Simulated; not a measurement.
## Single-point calculation, with input and output: SiC (part 1 of 2)

- system: SiC (slab, 36 atoms in the cell)
- method: DFT PBEsol, scalar-relativistic, plane waves, PAW, no spin polarisation

The structure derives from a Materials Project entry. Figures and captions count atoms from 1; the log counts them from 0 in places.

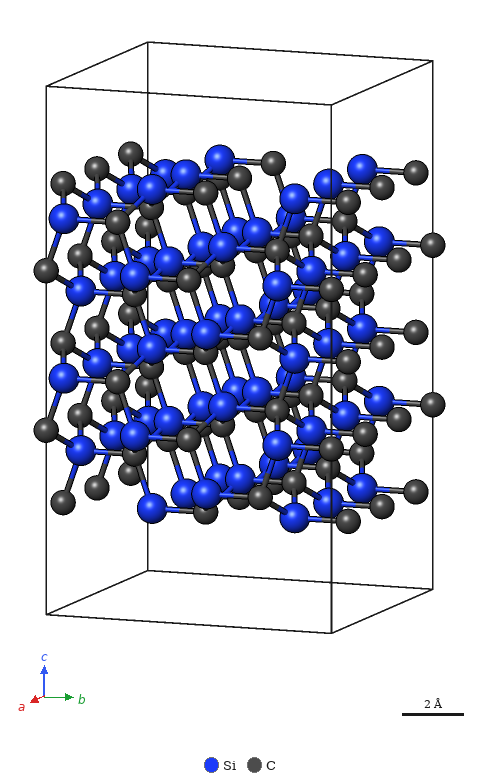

The input geometry (ball-and-stick view of the 3 × 1 repeat of the cell, with the vacuum cut short, seen slightly off an axis).

The input
```yaml
crystal:
  lattice:
    - [3.0780369099, 0.0, 0.0]
    - [0.0, 10.0756977292, 0.0]
    - [0.0, 0.0, 25.6626326312]
  atoms:
    - { symbol: Si, position: [0.5, 0.312102225, 0.2922537258] }
    - { symbol: Si, position: [0.5, 0.812102225, 0.2922537258] }
    - { symbol: C, position: [0.5, 0.4995466031, 0.2922537258] }
    - { symbol: C, position: [0.5, 0.9995466031, 0.2922537258] }
    - { symbol: Si, position: [0.0, 0.5621701842, 0.3268781048] }
    - { symbol: C, position: [0.0, 0.7501819877, 0.3268781048] }
    - { symbol: Si, position: [0.5, 0.0621701842, 0.3615024839] }
    - { symbol: C, position: [0.5, 0.2501819877, 0.3615024839] }
    - { symbol: Si, position: [0.0, 0.312102225, 0.3961268629] }
    - { symbol: Si, position: [0.0, 0.812102225, 0.3961268629] }
    - { symbol: C, position: [0.0, 0.4995466031, 0.3961268629] }
    - { symbol: C, position: [0.0, 0.9995466031, 0.3961268629] }
    - { symbol: Si, position: [0.5, 0.5621701842, 0.4307512419] }
    - { symbol: C, position: [0.5, 0.7501819877, 0.4307512419] }
    - { symbol: Si, position: [0.0, 0.0621701842, 0.465375621] }
    - { symbol: C, position: [0.0, 0.2501819877, 0.465375621] }
    - { symbol: Si, position: [0.5, 0.312102225, 0.5] }
    - { symbol: Si, position: [0.5, 0.812102225, 0.5] }
    - { symbol: C, position: [0.5, 0.4995466031, 0.5] }
    - { symbol: C, position: [0.5, 0.9995466031, 0.5] }
    - { symbol: Si, position: [0.0, 0.5621701842, 0.534624379] }
    - { symbol: C, position: [0.0, 0.7501819877, 0.534624379] }
    - { symbol: Si, position: [0.5, 0.0621701842, 0.5692487581] }
    - { symbol: C, position: [0.5, 0.2501819877, 0.5692487581] }
    - { symbol: Si, position: [0.0, 0.312102225, 0.6038731371] }
    - { symbol: Si, position: [0.0, 0.812102225, 0.6038731371] }
    - { symbol: C, position: [0.0, 0.4995466031, 0.6038731371] }
    - { symbol: C, position: [0.0, 0.9995466031, 0.6038731371] }
    - { symbol: Si, position: [0.5, 0.5621701842, 0.6384975161] }
    - { symbol: C, position: [0.5, 0.7501819877, 0.6384975161] }
    - { symbol: Si, position: [0.0, 0.0621701842, 0.6731218952] }
    - { symbol: C, position: [0.0, 0.2501819877, 0.6731218952] }
    - { symbol: Si, position: [0.5, 0.312102225, 0.7077462742] }
    - { symbol: Si, position: [0.5, 0.812102225, 0.7077462742] }
    - { symbol: C, position: [0.5, 0.4995466031, 0.7077462742] }
    - { symbol: C, position: [0.5, 0.9995466031, 0.7077462742] }
basis:
  ecutwfc: 420
kpoints:
  mp_grid: { grid: [9, 3, 1] }
hamiltonian:
  xc: pbesol
scf:
  occupations: { method: gaussian, width: 0.05 }
output:
  forces: true
  stress: true
  eigenvalues: true
  write_density: true
  write_potential: true
  elf: true
  volumetric_format: npy
efield:
  axis: 3
  dipole_correction: true
```

Run on 4 threads of Intel Xeon @ 2.60GHz (Ice Lake), 24 GiB of memory available, shared host.

Launched with:
```bash
dft run input.yaml --threads 4 --pin off --max-ram 10240MiB --backend cpu --events-out ev --progress --plain --runs-dir out
```

What the program printed
```
Engine: dft, x86_64-unknown-linux-gnu
Pseudopotentials: kind: paw
Pseudopotential: Si, paw, valence charge 4, recommended cutoff 420 eV (normal), Si.paw
Pseudopotential: C, paw, valence charge 4, recommended cutoff 420 eV (normal), C.paw
Functional definition: PBEsol
  exchange = pbesol_x
  correlation = pbesol_c
Crystal: 36 atoms, lattice volume = 795.885 Å³
Basis set: ecut = 420 eV, 15515 PW (Γ), exchange–correlation on 48×144×360 points (8 copies of the dense FFT grid, shifted against one another)
Bands: 108, of which v1, the nominal top of the filled ones, is band 72 counted from 1 (71 counted from 0)
Symmetry: 2 space group operations
k-points: 10 of 27 (time reversal used)
Non-local potential: Si, projectors of the file, l = 0: 2, l = 1: 2, l = 2: 2
Non-local potential: C, projectors of the file, l = 0: 2, l = 1: 2, l = 2: 1
PAW form: soft (Blöchl's): semilocal exchange-correlation on the pseudo side does not see the compensation charge
PAW frozen core: Si, regenerated for the run's functional, and the local potential with it (the file was generated under x = pbe(κ = 0.804, μ = 0.2195149727645171), c = pbe(β = 0.06672455060314922))
PAW frozen core: C, regenerated for the run's functional, and the local potential with it (the file was generated under x = pbe(κ = 0.804, μ = 0.2195149727645171), c = pbe(β = 0.06672455060314922))
PAW one-centre angular grid: Si, 110 points (default); XC on 64 Gauss nodes
PAW one-centre angular grid: C, 110 points (default); XC on 64 Gauss nodes
Initial density: superposition of atomic densities (neutral atoms: chi_scale 0, normalization atom), corrected by the library's trained network
Initial wavefunctions: pseudopotential atomic-orbital guess
Functional: x = pbesol(κ = 0.804, μ = 0.12345679012345678), c = pbesol(β = 0.046)
SCF iter   1: F=—  HF=-15618.451644 eV  |F-HF|=—  |Δ(HF+E_count)|=         —  Δρ=8.57e-3  dr2=1.15e0  ethr=1.77e-3  p=0.000 e·Å  D=9.24e-14 V/Å  ΔV_dip=-0.00 eV  dr2_dipole=4.89e-7  V_vac-E_F(+/−)=5.61/5.61 eV  ⟨swp⟩=8.0  Hψ=6252  notcnv=0  defer=219
efield: sawtooth ramp at fractional position 0.9500 (placed from the atoms, in the widest stretch of the axis that holds none; the zero of the levels goes with the place), width 0.1000; the density the first Hamiltonian is built on has a dipole p = 0.000 e·Å; the dipole correction subtracts the counter field D = 9.24e-14 V/Å, which shifts the + side's vacuum level by -0.00 eV against the − side's; the planar-averaged density in the ramp window peaks in size at 1.3e-5 e/Å³
preconditioner: auto → LDOS  [metal: Δε(μ)=0.009 eV  Ē_g=10.792 eV  σ=0.050 eV  W_gap=0.11  n_scr=88 (ndim 8)  ℏωp=15.8 eV  f_vac=0.445  D(μ)=13.43/eV (n_scr^D=58)  β→1.0]
SCF iter   2: F=—  HF=-15618.298291 eV  |F-HF|=—  |Δ(HF+E_count)|=   1.53e-1  Δρ=5.85e-3  dr2=3.80e-1  ethr=7.99e-4  p=-0.000 e·Å  D=-2.16e-6 V/Å  ΔV_dip=0.00 eV  dr2_dipole=6.52e-7  V_vac-E_F(+/−)=5.59/5.59 eV  ⟨swp⟩=2.0  Hψ=1848  notcnv=0  defer=308
SCF iter   3: F=—  HF=-15618.257584 eV  |F-HF|=—  |Δ(HF+E_count)|=   4.07e-2  Δρ=3.42e-3  dr2=2.11e-1  ethr=2.64e-4  p=0.000 e·Å  D=2.41e-6 V/Å  ΔV_dip=-0.00 eV  dr2_dipole=1.69e-9  V_vac-E_F(+/−)=5.60/5.60 eV  ⟨swp⟩=2.0  Hψ=1544  notcnv=0  defer=308
SCF iter   4: F=—  HF=-15618.244791 eV  |F-HF|=—  |Δ(HF+E_count)|=   1.28e-2  Δρ=2.23e-3  dr2=9.39e-2  ethr=1.46e-4  p=-0.000 e·Å  D=-1.73e-6 V/Å  ΔV_dip=0.00 eV  dr2_dipole=1.53e-7  V_vac-E_F(+/−)=5.60/5.60 eV  ⟨swp⟩=2.5  Hψ=1415  notcnv=0  defer=308
SCF iter   5: F=—  HF=-15618.234599 eV  |F-HF|=—  |Δ(HF+E_count)|=   1.02e-2  Δρ=1.13e-3  dr2=2.24e-2  ethr=6.52e-5  p=-0.000 e·Å  D=-2.57e-6 V/Å  ΔV_dip=0.00 eV  dr2_dipole=2.17e-10  V_vac-E_F(+/−)=5.60/5.60 eV  ⟨swp⟩=2.3  Hψ=1325  notcnv=0  defer=308
SCF iter   6: F=—  HF=-15618.232173 eV  |F-HF|=—  |Δ(HF+E_count)|=   2.43e-3  Δρ=5.68e-4  dr2=4.87e-3  ethr=1.55e-5  p=-0.000 e·Å  D=-2.33e-6 V/Å  ΔV_dip=0.00 eV  dr2_dipole=1.48e-8  V_vac-E_F(+/−)=5.60/5.60 eV  ⟨swp⟩=2.1  Hψ=1398  notcnv=0  defer=308
SCF iter   7: F=—  HF=-15618.231827 eV  |F-HF|=—  |Δ(HF+E_count)|=   3.46e-4  Δρ=2.45e-4  dr2=9.66e-4  ethr=3.38e-6  p=-0.000 e·Å  D=-1.16e-6 V/Å  ΔV_dip=0.00 eV  dr2_dipole=1.65e-8  V_vac-E_F(+/−)=5.59/5.59 eV  ⟨swp⟩=2.0  Hψ=1349  notcnv=0  defer=308
SCF iter   8: F=—  HF=-15618.231780 eV  |F-HF|=—  |Δ(HF+E_count)|=   4.73e-5  Δρ=1.18e-4  dr2=2.05e-4  ethr=6.71e-7  p=-0.000 e·Å  D=-2.19e-7 V/Å  ΔV_dip=0.00 eV  dr2_dipole=1.93e-9  V_vac-E_F(+/−)=5.59/5.59 eV  ⟨swp⟩=2.0  Hψ=1396  notcnv=0  defer=308
SCF iter   9: F=—  HF=-15618.231796 eV  |F-HF|=—  |Δ(HF+E_count)|=   1.62e-5  Δρ=5.75e-5  dr2=6.09e-5  ethr=1.43e-7  p=0.000 e·Å  D=7.71e-8 V/Å  ΔV_dip=-0.00 eV  dr2_dipole=4.79e-10  V_vac-E_F(+/−)=5.59/5.59 eV  ⟨swp⟩=2.0  Hψ=1341  notcnv=0  defer=308
SCF iter  10: F=—  HF=-15618.231642 eV  |F-HF|=—  |Δ(HF+E_count)|=   1.54e-4  Δρ=2.49e-5  dr2=1.53e-5  ethr=4.23e-8  p=0.000 e·Å  D=5.70e-8 V/Å  ΔV_dip=-0.00 eV  dr2_dipole=6.96e-11  V_vac-E_F(+/−)=5.59/5.59 eV  ⟨swp⟩=2.6  Hψ=1702  notcnv=0  defer=308
SCF iter  11: F=—  HF=-15618.231643 eV  |F-HF|=—  |Δ(HF+E_count)|=   1.13e-6  Δρ=1.47e-5  dr2=5.05e-6  ethr=1.06e-8  p=0.000 e·Å  D=2.29e-8 V/Å  ΔV_dip=-0.00 eV  dr2_dipole=7.83e-13  V_vac-E_F(+/−)=5.59/5.59 eV  ⟨swp⟩=2.6  Hψ=1419  notcnv=0  defer=308
SCF iter  12: F=—  HF=-15618.231644 eV  |F-HF|=—  |Δ(HF+E_count)|=   7.78e-7  Δρ=7.36e-6  dr2=1.45e-6  ethr=3.51e-9  p=-0.000 e·Å  D=-6.26e-9 V/Å  ΔV_dip=0.00 eV  dr2_dipole=5.15e-12  V_vac-E_F(+/−)=5.59/5.59 eV  ⟨swp⟩=2.6  Hψ=1397  notcnv=0  defer=308
SCF iter  13: F=—  HF=-15618.231645 eV  |F-HF|=—  |Δ(HF+E_count)|=   2.99e-7  Δρ=3.96e-6  dr2=4.52e-7  ethr=1.01e-9  p=-0.000 e·Å  D=-3.68e-9 V/Å  ΔV_dip=0.00 eV  dr2_dipole=2.75e-13  V_vac-E_F(+/−)=5.59/5.59 eV  ⟨swp⟩=2.4  Hψ=1292  notcnv=0  defer=308
SCF iter  14: F=—  HF=-15618.231645 eV  |F-HF|=—  |Δ(HF+E_count)|=   7.12e-8  Δρ=2.10e-6  dr2=1.22e-7  ethr=3.14e-10  p=0.000 e·Å  D=7.41e-10 V/Å  ΔV_dip=-0.00 eV  dr2_dipole=2.05e-13  V_vac-E_F(+/−)=5.59/5.59 eV  ⟨swp⟩=2.1  Hψ=1326  notcnv=0  defer=308
SCF iter  15: F=-15618.231645 eV  HF=-15618.231645 eV  |F-HF|=2.42e-8  |Δ(HF+E_count)|=   1.03e-8  Δρ=1.37e-6  dr2=4.41e-8  ethr=6.94e-11  p=-0.000 e·Å  D=-2.48e-9 V/Å  ΔV_dip=0.00 eV  dr2_dipole=2.31e-13  V_vac-E_F(+/−)=5.59/5.59 eV  ⟨swp⟩=33.7  Hψ=13291  notcnv=0
SCF 1 converged in 15 iterations: F = -15618.231645 eV  dr2 = 4.41e-8
  greatest PAW one-centre occupation: 0.675 electrons in one spin orbital (limit 2), on the C atom at site 3 (counted from 0), in its partial waves of l = 0
```

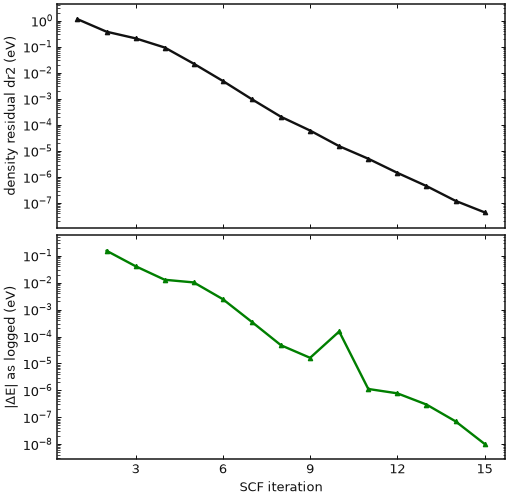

Convergence of the self-consistent field: density residual dr2 and size of the energy change against the SCF iteration. The residual falls at every step.

```
WARN: The output density's exchange-correlation potential varies sharply where the density is thin. Do not read a vacuum level from v_tot or v_xc, or from such a field of the output density. On a cell that repeats whose density bears no net charge and no dipole along the vacuum's axis use v_es (v_loc + v_h of the components); under efield.dipole_correction with no amplitude use v_es + v_field, which holds any external_charges[].barrier, or the levels of the report's work_function block, which leave it out; under a non-zero efield.amplitude the vacuum is tilted and has no level; on a cell that repeats and bears such a dipole with no correction it is tilted too, and efield.dipole_correction with no amplitude gives each side of its ramp a level where efield: is served; in a cell that repeats whose density bears a net charge (total_charge, or a fill off its count) it is curved and has none; of a slab under crystal.periodic whose density bears no net charge use v_es, which has a level on each side, short of where the two are joined; of another it falls or rises all the way out and has none; of a slab beside external_charges read slab_vacuum_level instead, which it has where they leave it neutral. The grid or the basis barely resolves most such structure, and the values can differ between equally converged runs; as a rule a tighter scf.convergence.dr2_threshold does not remove it. Where the density itself ripples (under the LDA too) a higher basis.ecutwfc lessens it. The files hold the spikes' plane waves up to the density's cutoff. Files: v_tot_of_output_density and the like, and their columns of v_z.tsv (output.write_potential); v_xc_of_output_density and the like, and their columns of v_comp_z.tsv (output.write_potential_components). Measured: with its Gaussian average of σ = 0.25 Å subtracted twice, the exchange-correlation potential is over 0.1 eV at 6 of the grid points where the equally averaged density (valence and model cores) is under 1e-3 e/Å³, and 0.182 eV at the most among them, at an averaged density of 1.3e-7 e/Å³. The input density's (outcome.potential() and, of a run that writes arrays, v_tot and v_xc) is over 0.1 eV, so measured, at 60 points of its own thin density, 0.128 eV at the most. See output.write_potential in the manual, Limitations
SCF converged after 15 iterations
Free energy (F): -15618.231645 eV
Harris-Foulkes:  -15618.231645 eV  (|F-HF|=2.42e-8)
Internal energy: -15618.212771 eV  (E = F + TS)
E sigma→0 (E₀):  -15618.222208 eV
Entropy (-TS):   -0.018873 eV (-0.524 meV/atom)
Fermi energy:    1.722545 eV
Dipole field:    D = -0.000000 V/Å  (p = -0.000001 e·Å, saw-weighted, corrected)
Work function:   Φ+ = 5.5869 eV   Φ− = 5.5869 eV
Levels:          The Fermi level and band energies are counted from a zero that moves with the ramp; work functions are not
--- Per-component energies (eV) ---
  E_band       = -643.758664
  E_kinetic    = 2378.336122
  E_local      = -74506.556375  (includes V_loc(G=0)·N_el)
  E_nonlocal   = 936.554417
  E_hartree    = 36321.128724
  E_xc         = -1859.548481
  E_vxc        = -1933.256275  (∫ρ·V_xc dr)
  E_paw        = -10692.589906  (= ΣΔE_a)
  E_vpaw       = -161.076296  (= ΣTr[D̂ρ^β])
  E_aug_tail   = 0.000235  (compensation charges beyond the density's cutoff)
  E_efield     = 0.000000  (sawtooth field / dipole correction)
  E_vefield    = 0.000000  (∫n·V_field dr)
  E_ewald      = 31803.514592
  E_core_change = 0.947901  (= ΣΔE_core)
  E_smearing   = -0.018873  (= −TS)
  E_closure    = -0.000000  (closes the sum)
  Σ components = -15618.231645   (vs F -15618.231645, Δ=0.00e0)
```

The PBEsol single point behind this (36 atoms in its input) took 38 s on 4 threads of Intel Xeon at 2.6 GHz (Ice Lake). The machine was shared, and the program was a development build.
